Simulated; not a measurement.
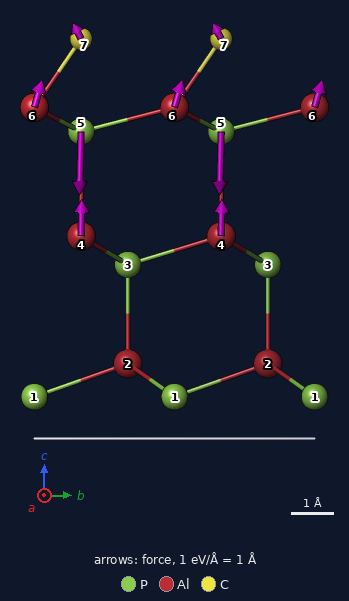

Starting geometry of a slab of composition Al3P3C (cut from the F-43m phase) with the computed forces as purple arrows. The picture is a ball-and-stick view of the 2 × 2 repeat of the cell, outlined in the plane, without the vacuum, seen along the a axis.

Case: C put at a bridge P-P site. The slab is the (1 1 1) face of AlP with C on it. 3 atoms are held fixed.

Theory: DFT r2SCAN, scalar-relativistic, plane waves, PAW. (plane-wave cutoff 500 eV; k-point mesh 9 × 9 × 1; occupations gaussian; smearing width 0.05 eV; collinear spin; dipole correction; atoms relaxed in a fixed cell; force threshold 0.03 eV/Å; at most 70 steps)

**Is this structure relaxed? If not, where do the atoms go?**

It isn't relaxed: the largest force vector, on P5, is 1.54 eV/Å. The final displacements have little in common with the starting forces (cosine between the two patterns 0.29). The largest move is that of C7, 1.20 Å at 66° to the normal (+c side). By element the largest moves are C 1.20 Å, Al 0.19 Å, P 0.04 Å. The cell stays as it was. Some distances before and after: Al4–P5 2.507 → 2.360 Å, P5–Al6 2.310 → 2.376 Å, Al6–C7 1.985 → 1.948 Å, P3–Al4 2.338 → 2.373 Å. Among the angles between lasting bonds that change: P5–Al6–C7 138.8° → 110.2°, P5–Al6–C7 86.2° → 109.5°, Al4–P5–Al6 104.5° → 109.6°. The energy falls by 0.434 eV per cell of the calculation in 7 accepted moves (8 points after the start). The largest force component left free by the constraints goes from 1.5 to 0.019 eV/Å. 1 step only repeated the SCF at the same geometry. The run may lie on a higher electronic state than the lowest, so the end point isn't shown to be the ground-state structure. Cost: 4.7 min on 2 threads of Intel(R) Xeon(R) 6975P-C (Granite Rapids), with other jobs on the host, peak memory 1.5 GiB.

Limits of the set-up: the periodic images lie only 3.9 Å apart, so the values are limited by the cell's size.
